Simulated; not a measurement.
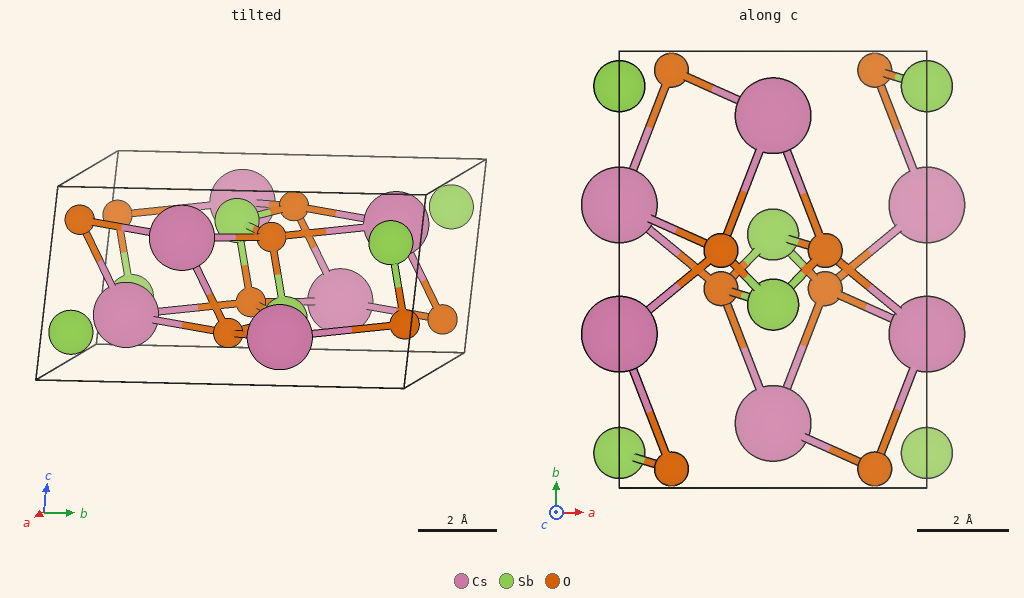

View slightly off an axis and along the c axis, drawn as a ball-and-stick model. The wireframe shows the conventional unit cell. Cell: a = 8.03 Å, b = 9.68 Å, c = 5.53 Å, α = 90.00°, β = 121.90°, γ = 90.00°.

The model is a measured structure from the Crystallography Open Database, scaled to 97.3 % of the listed volume; its atoms and cell weren't optimised. It was run through an electronic-structure code as a DFT input.

Question: What can be read from this drawing?

Answer: This is CsSbO2. It belongs to space group C2/c (No. 15) and has a base-centred monoclinic lattice. Atoms per cell: 16 (4 Cs, 4 Sb, 8 O). Each Cs has six O at about 3.0 to 3.4 Å. Sb is coordinated by four O at about 1.9 to 2.1 Å. The coordination shell of O holds three Cs and two Sb (about 3.0 to 3.4 Å to Cs, 1.9 to 2.1 Å to Sb). With all bonds counted the structure is a three-dimensional framework. Leaving out the bonds to Cs, what remains is SbO2 chains along [001].

Computational set-up: DFT, PAW plane waves, PBE, E_cut = 420 eV, k-points about 0.23 Å⁻¹ apart, Gaussian smearing of 0.011 eV, no spin polarisation.

Question: Is it conducting or gapped at this level?

Answer: A semiconductor at this level, with a gap of 2.54 eV on the k-mesh.

Question: Give the Bader charge of each element.

Answer: Cs +0.82 e; Sb +1.75 e; O -1.29 e.

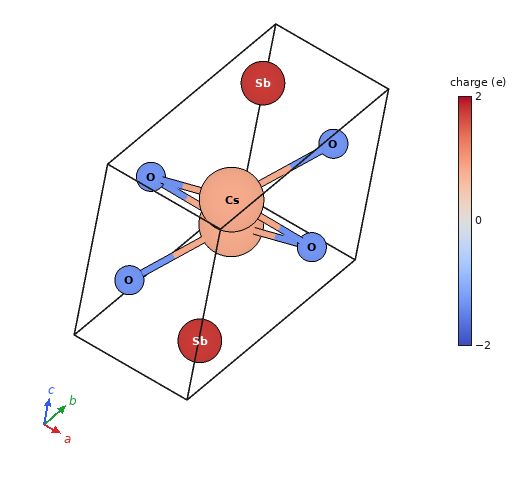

The atoms coloured by those charges. The run's cell of 8 atoms is drawn, so axes and origin can differ from the first picture.

Question: Is the structure in equilibrium?

Answer: No. The largest force is 1.75 eV/Å, on Sb. The pressure is 6.2 GPa, so the cell would expand.

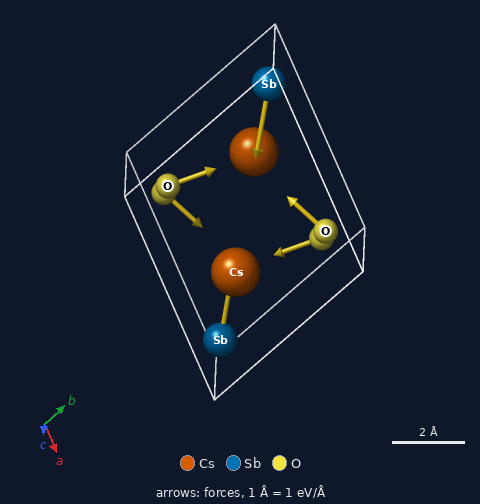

The forces as arrows. The run's cell of 8 atoms is drawn, so axes and origin can differ from the first picture.

The run behind this (8 atoms in its input) took 68 s of wall time on one thread (processor not recorded). The program was a development build.
